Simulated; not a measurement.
Single-point calculation of Mn₃CuN (part 2 of 3)

Mn₃CuN (Pm-3m, 5 atoms in the cell); DFT PBE, scalar-relativistic, plane waves, PAW (harder set), spin-polarised; cutoff 210 eV, 1×1×1 k-mesh, Methfessel–Paxton smearing, collinear spins. The structure derives from a Materials Project entry. It belongs to a series of runs on one base structure; here: input drawn at random.

Geometry of the input (Å; fractional positions):
```
3.8288  0.0000  0.0000
0.0000  3.8288  0.0000
0.0000  0.0000  3.8288
Mn 0.0000  0.5000  0.5000
Mn 0.5000  0.5000  0.0000
Mn 0.5000  0.0000  0.5000
Cu 0.0000  0.0000  0.0000
N  0.5000  0.5000  0.5000
```

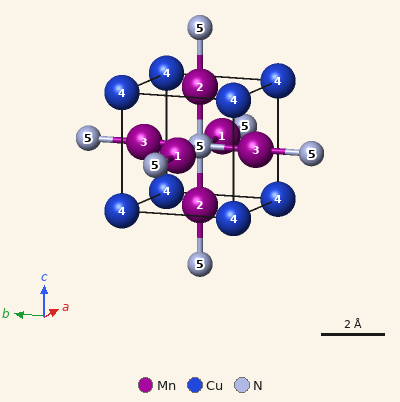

Fig. 1: The structure (ball-and-stick view of the cell of the calculation, seen at an oblique angle; bonded neighbours outside the cell are drawn too; atoms are numbered from 1 in the order of the input).

### Log, continued
```
SCF iter   1: F=—  HF=-18492.970222 eV  |F-HF|=—  |Δ(HF+E_count)|=         —  Δρ=8.12e-1 (↑5.21e-1 ↓8.12e-1)  dr2=8.31e2  dr2_m=3.04e1  M=1.030 μB ∫|m|=3.385 μB  β_m=0.30  ethr=3.10e-3  ⟨swp⟩=5.0  Hψ=395  notcnv=0
SCF iter   2: F=—  HF=-18298.404168 eV  |F-HF|=—  |Δ(HF+E_count)|=    1.95e2  S|Δr|=    0.00e0  Δρ=3.95e-1 (↑3.95e-1 ↓3.39e-1)  dr2=2.56e2  dr2_m=1.66e1  M=0.582 μB ∫|m|=2.598 μB  β_m=0.30  ethr=3.10e-3  ⟨swp⟩=4.0  Hψ=410  notcnv=0  defer=18
SCF iter   3: F=—  HF=-18246.833222 eV  |F-HF|=—  |Δ(HF+E_count)|=    5.16e1  S|Δr|=    0.00e0  Δρ=2.58e-1 (↑2.58e-1 ↓2.26e-1)  dr2=9.81e1  dr2_m=6.95e0  M=1.157 μB ∫|m|=3.608 μB  β_m=0.30  ethr=3.10e-3  ⟨swp⟩=3.0  Hψ=249  notcnv=0  defer=18
SCF iter   4: F=—  HF=-18211.443705 eV  |F-HF|=—  |Δ(HF+E_count)|=    3.54e1  S|Δr|=    0.00e0  Δρ=1.15e-1 (↑9.92e-2 ↓1.15e-1)  dr2=6.06e0  dr2_m=2.12e0  M=1.142 μB ∫|m|=5.342 μB  β_m=0.30  ethr=3.10e-3  ⟨swp⟩=3.0  Hψ=227  notcnv=0  defer=26
SCF iter   5: F=—  HF=-18210.047977 eV  |F-HF|=—  |Δ(HF+E_count)|=    1.40e0  S|Δr|=    0.00e0  Δρ=1.17e-1 (↑1.17e-1 ↓8.04e-2)  dr2=1.73e1  dr2_m=1.66e0  M=1.811 μB ∫|m|=6.225 μB  β_m=0.30  ethr=3.10e-3  ⟨swp⟩=2.0  Hψ=212  notcnv=0  defer=26
SCF iter   6: F=—  HF=-18209.312376 eV  |F-HF|=—  |Δ(HF+E_count)|=   7.36e-1  S|Δr|=    0.00e0  Δρ=9.18e-2 (↑9.18e-2 ↓5.96e-2)  dr2=8.90e0  dr2_m=9.87e-1  M=1.924 μB ∫|m|=6.394 μB  β_m=0.30  ethr=3.10e-3  ⟨swp⟩=1.5  Hψ=129  notcnv=0  defer=26
SCF iter   7: F=—  HF=-18212.797105 eV  |F-HF|=—  |Δ(HF+E_count)|=    3.48e0  S|Δr|=    0.00e0  Δρ=1.48e-1 (↑1.45e-1 ↓1.48e-1)  dr2=6.34e1  dr2_m=2.38e0  M=3.127 μB ∫|m|=5.034 μB  β_m=0.30  ethr=3.10e-3  ⟨swp⟩=2.0  Hψ=155  notcnv=0  defer=27
SCF iter   8: F=—  HF=-18208.903459 eV  |F-HF|=—  |Δ(HF+E_count)|=    3.89e0  S|Δr|=    0.00e0  Δρ=7.23e-2 (↑7.23e-2 ↓5.29e-2)  dr2=9.10e0  dr2_m=6.78e-1  M=1.991 μB ∫|m|=6.194 μB  β_m=0.30  ethr=3.10e-3  ⟨swp⟩=2.5  Hψ=171  notcnv=0  defer=20
SCF iter   9: F=—  HF=-18208.982425 eV  |F-HF|=—  |Δ(HF+E_count)|=   7.90e-2  S|Δr|=    0.00e0  Δρ=8.27e-2 (↑7.81e-2 ↓8.27e-2)  dr2=1.97e1  dr2_m=4.94e-1  M=2.260 μB ∫|m|=5.694 μB  β_m=0.30  ethr=3.10e-3  ⟨swp⟩=1.5  Hψ=132  notcnv=0  defer=23
SCF iter  10: F=—  HF=-18209.126157 eV  |F-HF|=—  |Δ(HF+E_count)|=   1.44e-1  S|Δr|=    0.00e0  Δρ=1.00e-1 (↑1.00e-1 ↓8.71e-2)  dr2=2.13e1  dr2_m=1.24e0  M=3.715 μB ∫|m|=5.750 μB  β_m=0.30  ethr=3.10e-3  ⟨swp⟩=2.0  Hψ=131  notcnv=0  defer=20
SCF iter  11: F=—  HF=-18208.825023 eV  |F-HF|=—  |Δ(HF+E_count)|=   3.01e-1  S|Δr|=    0.00e0  Δρ=7.47e-2 (↑7.47e-2 ↓7.22e-2)  dr2=1.05e1  dr2_m=9.84e-1  M=4.398 μB ∫|m|=6.395 μB  β_m=0.30  ethr=3.10e-3  ⟨swp⟩=1.0  Hψ=90  notcnv=0  defer=20
SCF iter  12: F=—  HF=-18209.374069 eV  |F-HF|=—  |Δ(HF+E_count)|=   5.49e-1  S|Δr|=    0.00e0  Δρ=8.54e-2 (↑6.82e-2 ↓8.54e-2)  dr2=1.51e1  dr2_m=5.73e-1  M=3.048 μB ∫|m|=5.577 μB  β_m=0.30  ethr=3.10e-3  ⟨swp⟩=2.0  Hψ=143  notcnv=0  defer=20
SCF iter  13: F=—  HF=-18208.822524 eV  |F-HF|=—  |Δ(HF+E_count)|=   5.52e-1  S|Δr|=    0.00e0  Δρ=6.39e-2 (↑5.69e-2 ↓6.39e-2)  dr2=9.78e0  dr2_m=5.10e-1  M=2.792 μB ∫|m|=6.142 μB  β_m=0.30  ethr=3.10e-3  ⟨swp⟩=1.5  Hψ=129  notcnv=0  defer=20
SCF iter  14: F=—  HF=-18208.846636 eV  |F-HF|=—  |Δ(HF+E_count)|=   2.41e-2  S|Δr|=    0.00e0  Δρ=6.24e-2 (↑6.24e-2 ↓4.69e-2)  dr2=6.04e0  dr2_m=7.20e-1  M=2.802 μB ∫|m|=6.707 μB  β_m=0.30  ethr=3.10e-3  ⟨swp⟩=1.0  Hψ=128  notcnv=0  defer=22
SCF iter  15: F=—  HF=-18208.848981 eV  |F-HF|=—  |Δ(HF+E_count)|=   2.35e-3  S|Δr|=    0.00e0  Δρ=5.25e-2 (↑5.25e-2 ↓2.93e-2)  dr2=2.90e0  dr2_m=4.94e-1  M=3.258 μB ∫|m|=7.073 μB  β_m=0.30  ethr=3.10e-3  ⟨swp⟩=1.0  Hψ=84  notcnv=0  defer=22
SCF iter  16: F=—  HF=-18208.996050 eV  |F-HF|=—  |Δ(HF+E_count)|=   1.47e-1  S|Δr|=    0.00e0  Δρ=4.40e-2 (↑4.40e-2 ↓3.69e-2)  dr2=3.94e0  dr2_m=2.96e-1  M=3.284 μB ∫|m|=7.007 μB  β_m=0.30  ethr=3.10e-3  ⟨swp⟩=1.5  Hψ=130  notcnv=0  defer=20
Mixer restart at iter 16: flushing history
spin-set hold released at iteration 16 (site moments' squared step at or under half its running peak, from the soft ceiling on): the magnetisation degrees of freedom join the quasi-Newton model from the next iteration; the mixer history was flushed
SCF iter  17: F=—  HF=-18208.997968 eV  |F-HF|=—  |Δ(HF+E_count)|=   1.92e-3  S|Δr|=    0.00e0  Δρ=3.55e-2 (↑3.55e-2 ↓2.12e-2)  dr2=1.37e0  dr2_m=2.23e-1  M=3.682 μB ∫|m|=7.140 μB  β_m=0.42  ethr=3.10e-3  ⟨swp⟩=1.0  Hψ=90  notcnv=0  defer=20
SCF iter  18: F=—  HF=-18209.037803 eV  |F-HF|=—  |Δ(HF+E_count)|=   3.98e-2  S|Δr|=    0.00e0  Δρ=4.46e-2 (↑4.46e-2 ↓3.51e-2)  dr2=1.33e0  dr2_m=5.72e-1  M=4.774 μB ∫|m|=7.548 μB  β_m=0.47  ethr=1.98e-3  ⟨swp⟩=1.0  Hψ=128  notcnv=0  defer=20
SCF iter  19: F=—  HF=-18209.198616 eV  |F-HF|=—  |Δ(HF+E_count)|=   1.61e-1  S|Δr|=    0.00e0  Δρ=4.01e-2 (↑3.90e-2 ↓4.01e-2)  dr2=1.93e0  dr2_m=4.88e-1  M=5.163 μB ∫|m|=7.786 μB  β_m=0.63  ethr=1.93e-3  ⟨swp⟩=1.0  Hψ=90  notcnv=0  defer=20
SCF iter  20: F=—  HF=-18209.620170 eV  |F-HF|=—  |Δ(HF+E_count)|=   4.22e-1  S|Δr|=    0.00e0  Δρ=7.65e-2 (↑7.65e-2 ↓5.47e-2)  dr2=8.69e0  dr2_m=8.63e-1  M=6.360 μB ∫|m|=7.549 μB  β_m=0.56  ethr=1.93e-3  ⟨swp⟩=1.0  Hψ=128  notcnv=0  defer=20  recentre
SCF iter  21: F=—  HF=-18209.289345 eV  |F-HF|=—  |Δ(HF+E_count)|=   3.31e-1  S|Δr|=    0.00e0  Δρ=3.32e-2 (↑3.32e-2 ↓2.19e-2)  dr2=1.59e0  dr2_m=1.70e-1  M=5.139 μB ∫|m|=7.539 μB  β_m=0.60  ethr=1.93e-3  ⟨swp⟩=1.5  Hψ=91  notcnv=0  defer=20
SCF iter  22: F=—  HF=-18209.279134 eV  |F-HF|=—  |Δ(HF+E_count)|=   1.02e-2  S|Δr|=    0.00e0  Δρ=2.71e-2 (↑2.71e-2 ↓1.95e-2)  dr2=7.40e-1  dr2_m=1.56e-1  M=5.536 μB ∫|m|=7.433 μB  β_m=0.80  ethr=1.93e-3  ⟨swp⟩=1.0  Hψ=128  notcnv=0  defer=20
SCF iter  23: F=—  HF=-18209.344956 eV  |F-HF|=—  |Δ(HF+E_count)|=   6.58e-2  S|Δr|=    0.00e0  Δρ=2.66e-2 (↑2.02e-2 ↓2.66e-2)  dr2=4.63e-1  dr2_m=1.84e-1  M=5.084 μB ∫|m|=7.373 μB  β_m=0.59  ethr=1.07e-3  ⟨swp⟩=1.0  Hψ=90  notcnv=0  defer=20
SCF iter  24: F=—  HF=-18209.415905 eV  |F-HF|=—  |Δ(HF+E_count)|=   7.09e-2  S|Δr|=    0.00e0  Δρ=4.76e-2 (↑4.76e-2 ↓2.47e-2)  dr2=1.92e0  dr2_m=3.70e-1  M=6.003 μB ∫|m|=7.377 μB  β_m=0.95  ethr=6.72e-4  ⟨swp⟩=1.5  Hψ=109  notcnv=0  defer=20  recentre
SCF iter  25: F=—  HF=-18209.383808 eV  |F-HF|=—  |Δ(HF+E_count)|=   3.21e-2  S|Δr|=    0.00e0  Δρ=2.43e-2 (↑1.26e-2 ↓2.43e-2)  dr2=2.13e-1  dr2_m=1.24e-1  M=5.117 μB ∫|m|=7.330 μB  β_m=0.25  ethr=6.72e-4  ⟨swp⟩=1.0  Hψ=112  notcnv=0  defer=20
SCF iter  26: F=—  HF=-18209.406210 eV  |F-HF|=—  |Δ(HF+E_count)|=   2.24e-2  S|Δr|=    0.00e0  Δρ=1.80e-2 (↑1.00e-2 ↓1.80e-2)  dr2=7.93e-2  dr2_m=7.76e-2  M=5.155 μB ∫|m|=7.298 μB  β_m=0.16  ethr=3.09e-4  ⟨swp⟩=1.5  Hψ=107  notcnv=0  defer=20
SCF iter  27: F=—  HF=-18209.433730 eV  |F-HF|=—  |Δ(HF+E_count)|=   2.75e-2  S|Δr|=    0.00e0  Δρ=1.00e-2 (↑6.43e-3 ↓1.00e-2)  dr2=4.77e-2  dr2_m=2.32e-2  M=5.162 μB ∫|m|=7.297 μB  β_m=0.47  ethr=1.15e-4  ⟨swp⟩=2.0  Hψ=136  notcnv=0  defer=20
SCF iter  28: F=—  HF=-18209.437828 eV  |F-HF|=—  |Δ(HF+E_count)|=   4.10e-3  S|Δr|=    0.00e0  Δρ=9.44e-3 (↑4.67e-3 ↓9.44e-3)  dr2=2.98e-2  dr2_m=1.57e-2  M=5.158 μB ∫|m|=7.275 μB  β_m=0.60  ethr=6.91e-5  ⟨swp⟩=1.0  Hψ=106  notcnv=0  defer=20
SCF iter  29: F=—  HF=-18209.449626 eV  |F-HF|=—  |Δ(HF+E_count)|=   1.18e-2  S|Δr|=    0.00e0  Δρ=6.71e-3 (↑5.07e-3 ↓6.71e-3)  dr2=3.91e-2  dr2_m=1.05e-2  M=5.262 μB ∫|m|=7.274 μB  β_m=0.80  ethr=4.33e-5  ⟨swp⟩=2.0  Hψ=137  notcnv=0  defer=20
SCF iter  30: F=—  HF=-18209.450017 eV  |F-HF|=—  |Δ(HF+E_count)|=   3.91e-4  S|Δr|=    0.00e0  Δρ=1.16e-2 (↑8.99e-3 ↓1.16e-2)  dr2=1.53e-1  dr2_m=2.45e-2  M=5.348 μB ∫|m|=7.214 μB  β_m=0.69  ethr=4.33e-5  ⟨swp⟩=2.0  Hψ=181  notcnv=0  defer=20  recentre
SCF iter  31: F=—  HF=-18209.456137 eV  |F-HF|=—  |Δ(HF+E_count)|=   6.12e-3  S|Δr|=    0.00e0  Δρ=4.66e-3 (↑2.89e-3 ↓4.66e-3)  dr2=2.40e-2  dr2_m=3.91e-3  M=5.246 μB ∫|m|=7.223 μB  β_m=0.85  ethr=4.33e-5  ⟨swp⟩=2.0  Hψ=143  notcnv=0  defer=20
SCF iter  32: F=—  HF=-18209.458397 eV  |F-HF|=—  |Δ(HF+E_count)|=   2.26e-3  S|Δr|=    0.00e0  Δρ=2.38e-3 (↑2.38e-3 ↓1.80e-3)  dr2=6.55e-3  dr2_m=1.04e-3  M=5.157 μB ∫|m|=7.179 μB  β_m=0.92  ethr=3.47e-5  ⟨swp⟩=1.0  Hψ=106  notcnv=0  defer=20
SCF iter  33: F=—  HF=-18209.458272 eV  |F-HF|=—  |Δ(HF+E_count)|=   1.25e-4  S|Δr|=    0.00e0  Δρ=1.27e-3 (↑1.27e-3 ↓1.03e-3)  dr2=1.55e-3  dr2_m=3.14e-4  M=5.172 μB ∫|m|=7.173 μB  β_m=0.96  ethr=9.50e-6  ⟨swp⟩=1.5  Hψ=92  notcnv=0  defer=20
SCF iter  34: F=—  HF=-18209.459259 eV  |F-HF|=—  |Δ(HF+E_count)|=   9.87e-4  S|Δr|=    0.00e0  Δρ=1.73e-3 (↑1.73e-3 ↓1.38e-3)  dr2=3.06e-3  dr2_m=6.31e-4  M=5.212 μB ∫|m|=7.158 μB  β_m=0.98  ethr=2.25e-6  ⟨swp⟩=2.0  Hψ=155  notcnv=0  defer=20
SCF iter  35: F=—  HF=-18209.459491 eV  |F-HF|=—  |Δ(HF+E_count)|=   2.31e-4  S|Δr|=    0.00e0  Δρ=1.32e-3 (↑1.32e-3 ↓1.12e-3)  dr2=2.18e-3  dr2_m=3.33e-4  M=5.213 μB ∫|m|=7.149 μB  β_m=0.97  ethr=2.25e-6  ⟨swp⟩=2.0  Hψ=115  notcnv=0  defer=20
SCF iter  36: F=—  HF=-18209.459419 eV  |F-HF|=—  |Δ(HF+E_count)|=   7.16e-5  S|Δr|=    0.00e0  Δρ=1.04e-3 (↑1.04e-3 ↓7.11e-4)  dr2=9.59e-4  dr2_m=1.94e-4  M=5.210 μB ∫|m|=7.146 μB  β_m=0.99  ethr=2.25e-6  ⟨swp⟩=2.0  Hψ=109  notcnv=0  defer=20
SCF iter  37: F=—  HF=-18209.459363 eV  |F-HF|=—  |Δ(HF+E_count)|=   5.64e-5  S|Δr|=    0.00e0  Δρ=2.58e-4 (↑1.87e-4 ↓2.58e-4)  dr2=1.44e-4  dr2_m=5.24e-6  M=5.195 μB ∫|m|=7.144 μB  β_m=0.84  ethr=1.39e-6  ⟨swp⟩=2.0  Hψ=100  notcnv=0  defer=20
SCF iter  38: F=—  HF=-18209.459354 eV  |F-HF|=—  |Δ(HF+E_count)|=   8.96e-6  S|Δr|=    0.00e0  Δρ=1.08e-4 (↑3.87e-5 ↓1.08e-4)  dr2=4.41e-6  dr2_m=2.39e-6  M=5.195 μB ∫|m|=7.144 μB  β_m=0.92  ethr=2.08e-7  ⟨swp⟩=1.0  Hψ=90  notcnv=0  defer=20
SCF iter  39: F=—  HF=-18209.460953 eV  |F-HF|=—  |Δ(HF+E_count)|=   1.60e-3  S|Δr|=    0.00e0  Δρ=9.87e-4 (↑9.87e-4 ↓7.73e-4)  dr2=1.03e-3  dr2_m=1.92e-4  M=5.175 μB ∫|m|=7.142 μB  β_m=0.92  ethr=6.39e-9  ⟨swp⟩=3.0  Hψ=201  notcnv=0  defer=20
SCF iter  40: F=—  HF=-18209.460931 eV  |F-HF|=—  |Δ(HF+E_count)|=   2.23e-5  S|Δr|=    0.00e0  Δρ=7.54e-4 (↑7.54e-4 ↓6.10e-4)  dr2=6.16e-4  dr2_m=1.15e-4  M=5.179 μB ∫|m|=7.142 μB  β_m=0.18  ethr=6.39e-9  ⟨swp⟩=2.0  Hψ=127  notcnv=0  defer=20
SCF iter  41: F=—  HF=-18209.460901 eV  |F-HF|=—  |Δ(HF+E_count)|=   3.01e-5  S|Δr|=    0.00e0  Δρ=1.44e-4 (↑1.44e-4 ↓8.38e-5)  dr2=2.05e-5  dr2_m=3.30e-6  M=5.195 μB ∫|m|=7.142 μB  β_m=0.53  ethr=6.39e-9  ⟨swp⟩=2.5  Hψ=166  notcnv=0  defer=20
SCF iter  42: F=—  HF=-18209.461105 eV  |F-HF|=—  |Δ(HF+E_count)|=   2.04e-4  S|Δr|=    0.00e0  Δρ=1.97e-3 (↑1.97e-3 ↓1.49e-3)  dr2=3.96e-3  dr2_m=7.51e-4  M=5.228 μB ∫|m|=7.144 μB  β_m=0.77  ethr=6.39e-9  ⟨swp⟩=3.0  Hψ=198  notcnv=0  defer=20  recentre
SCF iter  43: F=—  HF=-18209.460900 eV  |F-HF|=—  |Δ(HF+E_count)|=   2.05e-4  S|Δr|=    0.00e0  Δρ=8.26e-5 (↑8.26e-5 ↓6.74e-5)  dr2=8.15e-6  dr2_m=1.31e-6  M=5.192 μB ∫|m|=7.143 μB  β_m=0.62  ethr=6.39e-9  ⟨swp⟩=3.0  Hψ=198  notcnv=0  defer=20
SCF iter  44: F=—  HF=-18209.460901 eV  |F-HF|=—  |Δ(HF+E_count)|=   1.07e-6  S|Δr|=    0.00e0  Δρ=1.63e-4 (↑1.63e-4 ↓1.26e-4)  dr2=2.71e-5  dr2_m=5.18e-6  M=5.190 μB ∫|m|=7.142 μB  β_m=0.81  ethr=6.39e-9  ⟨swp⟩=1.5  Hψ=91  notcnv=0  defer=20  recentre
SCF iter  45: F=—  HF=-18209.460900 eV  |F-HF|=—  |Δ(HF+E_count)|=   1.20e-6  S|Δr|=    0.00e0  Δρ=6.76e-5 (↑6.76e-5 ↓5.17e-5)  dr2=4.62e-6  dr2_m=9.07e-7  M=5.192 μB ∫|m|=7.143 μB  β_m=0.87  ethr=6.39e-9  ⟨swp⟩=2.0  Hψ=98  notcnv=0  defer=20
SCF iter  46: F=—  HF=-18209.460900 eV  |F-HF|=—  |Δ(HF+E_count)|=   2.03e-7  S|Δr|=    0.00e0  Δρ=1.05e-5 (↑1.05e-5 ↓7.30e-6)  dr2=1.03e-7  dr2_m=2.07e-8  M=5.193 μB ∫|m|=7.143 μB  β_m=0.93  ethr=6.39e-9  ⟨swp⟩=1.0  Hψ=90  notcnv=0  defer=20
SCF iter  47: F=-18209.460900 eV  HF=-18209.460900 eV  |F-HF|=9.71e-10  |Δ(HF+E_count)|=   3.51e-9  S|Δr|=    0.00e0  Δρ=1.00e-6 (↑1.00e-6 ↓5.81e-7)  dr2=1.21e-9  dr2_m=1.18e-10  M=5.193 μB ∫|m|=7.142 μB  ethr=1.45e-10  ⟨swp⟩=9.0  Hψ=470  notcnv=0
WARN: the starting moments were not kept: 1 of 4 ended reversed and 3 kept their direction, counting a site from 0.1 of the cell's largest site moment. The largest reversed, site 2 (counted from 0, in the order of the report's site_moments_mub), started with -3.0 μB and closes at +7.6e-1 μB in its sphere. The starting moments cancel, and the net magnetisation is 5.2e0 μB in size, over 0.1 of its absolute magnetisation of 7.1e0 μB. The SCF closed on another magnetic arrangement than the starting moments describe; that does not show which of the two is lower. To try another start: change the starting moments (crystal.atoms[].spin, magnetization.per_species, magnetization.initial_magnetization, or on a non-collinear deck that types none of these the spinor_matrix: blocks that start its atoms; where the total moment is fixed, keep their sum and leave initial_magnetization as it is; typed ones take the place of any that the run laid by itself, positive ones on a crystal's lanthanoids without a Hubbard term where scf.initial_density.shell_occupations: [] is typed); see also scf.mixing.spin_hold.
SCF 1 converged in 47 iterations: F = -18209.460900 eV  dr2 = 1.21e-9
  greatest PAW one-centre occupation: 0.997 electrons in one spin orbital (limit 2), on the Cu atom at site 3 (counted from 0), in its partial waves of l = 0
```

Timing: the PBE single point behind this (5 atoms in its input) needed 15 s (wall time) on one thread (processor not recorded). Command: `dft run input.yaml --threads 1 --pin off --max-ram 1331MiB --backend cpu --events-out ev --progress --plain --runs-dir out`. The program was a development build.
